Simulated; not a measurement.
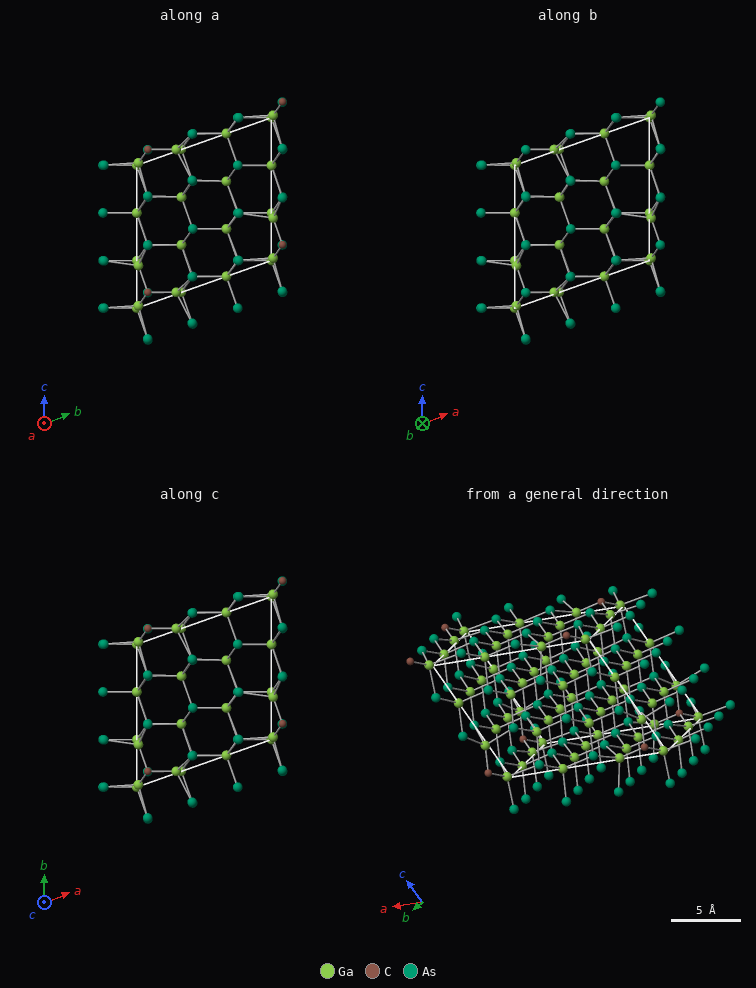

Ball-and-stick model, viewed along the a axis, along the b axis, along the c axis and from a general direction. The wireframe shows the simulation cell. Some neighbours outside the box are added.

Bonding distances used: As–Ga up to 3.09 Å, C–Ga up to 2.57 Å (cut-off distances).

The composition is Ga27As26C.

### What lies around C?

Four Ga in a tetrahedral arrangement at about 2.1 Å.

### How many neighbours does As have, and of what kind?

Each As has four Ga in a distorted tetrahedral arrangement at about 2.4 to 2.5 Å.

### How do the bonded atoms link up through the crystal?

The bonds build a three-dimensional framework.

The structure was taken from a structure as deposited in the Crystallography Open Database, repeated into a supercell with a point defect put in. The atoms were relaxed in a fixed cell with DFT, PBE, plane-wave PAW, scalar-relativistic, frozen cores.

Cost: the run behind this (54 atoms in its input) needed 4 min on 4 threads of Intel Xeon 6975P-C (Granite Rapids), with a peak memory of 5.5 GiB. The host was shared, so the time is rough. The program was a development build.
